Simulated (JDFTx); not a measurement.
## A series of single points on SrO

System: SrO (Fm-3m, 2 atoms in the cell).
Method: Kohn-Sham DFT of a periodic cell, PBEsol, PseudoDojo-SR-PBEsol-0.4.1-standard, no spin polarisation (JDFTx 1.7.0 (patched build)).

The 7 runs differ only in the geometry, by an even scaling of the cell at fixed fractional positions. The structure derives from an entry of the Crystallography Open Database.

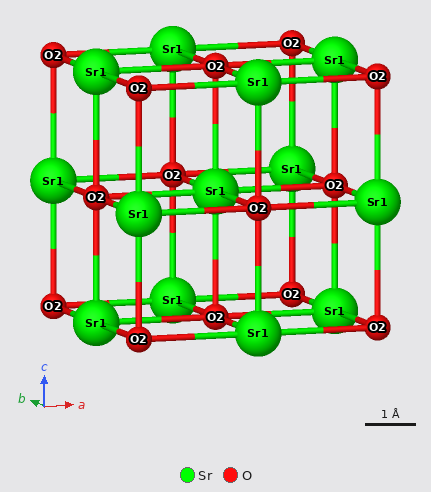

Figure 1. The structure of run 4 (ball-and-stick view of the cell 4 times as large as that of the calculation, set on its symmetry axes, seen slightly off an axis; atoms are numbered from 1 in the order of the input). An atom can appear more than once, as a periodic image.

**Input of run 4**
```
lattice Face-Centered Cubic 9.6992083073
coords-type Lattice
ion Sr     0.5000000000     0.5000000000     0.5000000000 1
ion O      0.0000000000     0.0000000000     0.0000000000 1

ion-species pseudo/Sr.upf
ion-species pseudo/O.upf
elec-cutoff 42 336
elec-ex-corr gga-PBEsol
kpoint-folding 9 9 9
elec-smearing Fermi 0.0018374661
elec-n-bands 14
electronic-SCF nIterations 100 energyDiffThreshold 1e-09
electronic-minimize nIterations 30 energyDiffThreshold 1e-7
forces-output-coords Cartesian

dump-name run.$VAR
dump End Ecomponents EigStats BandEigs Kpoints Forces Stress ElecDensity Dtot KEdensity
```

Command:
```bash
jdftx -c 1 -i SrO.in -o SrO.out
```

Lattice vectors (Å) and fractional positions of run 4:
```
   0.000000    2.566300    2.566300
   2.566300    0.000000    2.566300
   2.566300    2.566300    0.000000
Sr  0.500000  0.500000  0.500000
O   0.000000  0.000000  0.000000
```

Run 2 has the same physical settings and fractional positions; its lattice vectors (Å) are:
```
   0.000000    2.531616    2.531616
   2.531616    0.000000    2.531616
   2.531616    2.531616    0.000000
```

**Results, with one run withheld**

```tsv
run	volume per atom (Å³)	free energy per atom, from the lowest run given (meV)	pressure (GPa)	gap on the mesh (eV)
1	15.887	14.72	5.71	3.22
2	16.225	?	?	?
3	16.563	0.45	1.17	3.25
4	16.901	0.00	−0.75	3.27
5	17.239	3.38	−2.47	3.28
6	17.577	10.19	−4.01	3.29
7	17.915	20.07	−5.38	3.29
```

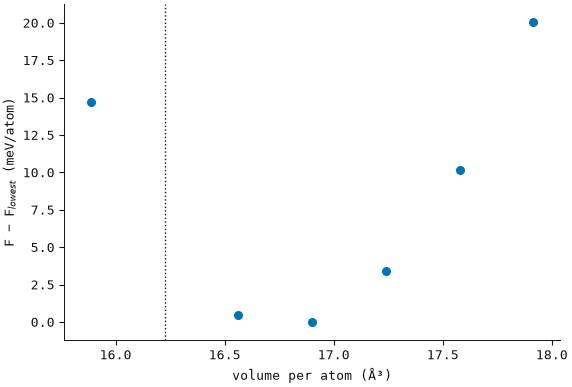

Figure 2. Free energy per atom of the runs given; the dotted line marks run 2.

Fit the runs given and predict run 2.

A cubic polynomial in V^(−2/3) (the Birch–Murnaghan form), fitted to the 6 runs given, misses them by under 0.01 meV per atom. With x = V^(−2/3) − 0.15130 Å⁻², it reads F = 0.54888 − 1271 x + 4.7205e+05 x² + 8.3062e+05 x³ (meV per atom). At run 2 it gives 5.19 meV per atom, and the run itself gives 5.19. The slope of the fit gives a pressure −dF/dV of 3.34 GPa there, and the run prints 3.31 GPa. The fit has its minimum at 16.768 Å³ per atom, where V d²F/dV² gives 94.1 GPa: the bulk modulus at this level, since symmetry fixes the shape and the positions. The gap on the mesh goes, without turning, from 3.22 eV in run 1 to 3.29 eV in run 7; run 2 has 3.24 eV. These are gaps of this functional on this mesh, which can miss the band edges; they aren't the measured gap.

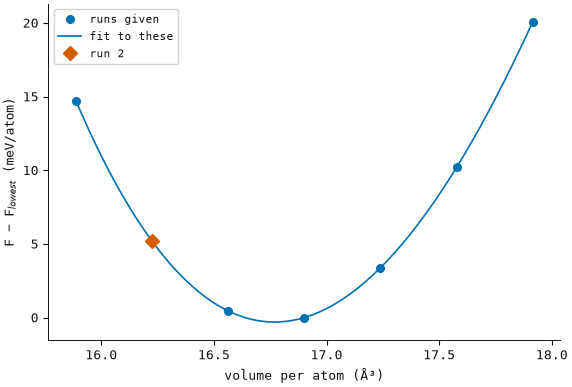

Figure 3. The fit and the withheld run.

**Some lines of the output (run 2)**
```
[...]
unit cell volume = 218.988
     Etot =      -47.0827878724913091
        F =      -47.0827878724913091
	HOMO-LUMO gap: +0.119014
	Optical gap  : +0.120889 at state 23 ( [ +0.000000 +0.444444 +0.444444 ] spin 0 )
```

Timing: 7 timed runs behind this (PBEsol equation of state; inputs of 2 atoms) needed 26 to 39 s of wall time each (median 39 s), on one thread of AMD EPYC 9R45 (Zen 5). The hosts were shared with other jobs, which can slow a run.
